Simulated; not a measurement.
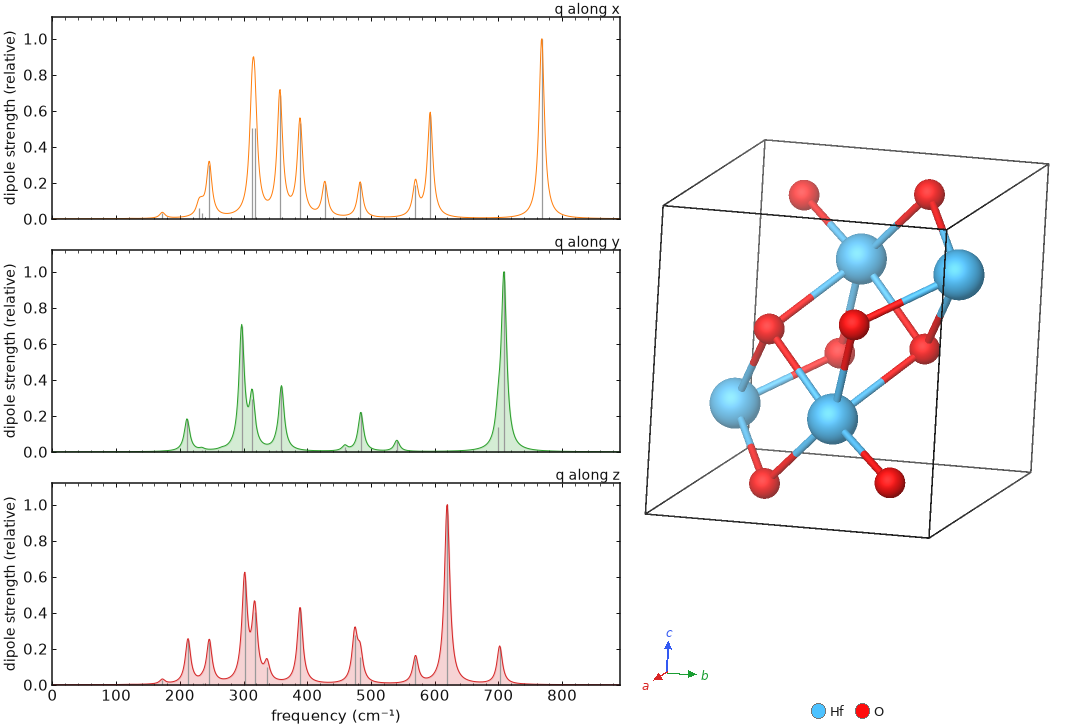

Plotted: polar optical modes, transverse and longitudinal, for each direction of approach to the zone centre for HfO₂, space group P2_1/c (No. 14). Lines are broadened by Lorentzians of 10 cm⁻¹ full width; each panel is scaled to its strongest line. The conventional cell is drawn beside the plot.

Starting cell:
```yaml
crystal:
  lattice:
    - [5.16125, 0.00000, -0.01582]
    - [0.00000, 5.21172, 0.00000]
    - [-0.88204, 0.00000, 5.27923]
  atoms:
    - { symbol: Hf, position: [0.27574, 0.04289, 0.20837] }
    - { symbol: Hf, position: [0.72426, 0.54289, 0.29163] }
    - { symbol: Hf, position: [0.72426, 0.95711, 0.79163] }
    - { symbol: Hf, position: [0.27574, 0.45711, 0.70837] }
    - { symbol: O, position: [0.44917, 0.75720, 0.47662] }
    - { symbol: O, position: [0.55083, 0.25720, 0.02338] }
    - { symbol: O, position: [0.55083, 0.24280, 0.52338] }
    - { symbol: O, position: [0.44917, 0.74280, 0.97662] }
    - { symbol: O, position: [0.06711, 0.32857, 0.34850] }
    - { symbol: O, position: [0.93289, 0.82857, 0.15150] }
    - { symbol: O, position: [0.93289, 0.67143, 0.65150] }
    - { symbol: O, position: [0.06711, 0.17143, 0.84850] }
```

Computed with an electronic-structure code: optical phonons of an insulator on the approach to the zone centre along x, y and z with the field of polar modes, imaginary frequencies are negative; plane waves with PAW datasets. Level: PBE, no spin polarisation.

- wave cutoff: 420 eV
- k mesh: 6×6×6
- occupations: fixed
- pressure: 0 GPa

### Where do the polar lines stronger than 2 % of the strongest lie for each direction?

Along x the polar lines lie at 172.5, 230.0, 234.6, 246.1, 313.5, 317.4, 357.0, 388.6, 427.5, 482.9, 569.8, 592.8, 767.9 cm⁻¹; along y the polar lines lie at 211.2, 296.9, 313.5, 359.4, 458.9, 483.9, 540.5, 699.6, 708.6 cm⁻¹; along z the polar lines lie at 172.5, 212.7, 246.1, 301.6, 317.4, 336.7, 388.6, 474.5, 482.9, 569.8, 619.4, 701.9 cm⁻¹.

Timing: the PBE phonon run behind this took 18 min (wall time) on 4 threads of Intel Xeon Platinum 8259CL (Skylake/Cascade Lake), with a peak memory of 5.3 GiB. Command: `dft run input.yaml --threads 4 --pin off --max-ram 12288MiB --backend cpu --events-out ev --progress --plain --runs-dir out`. The host was shared with other jobs. The program was a development build.
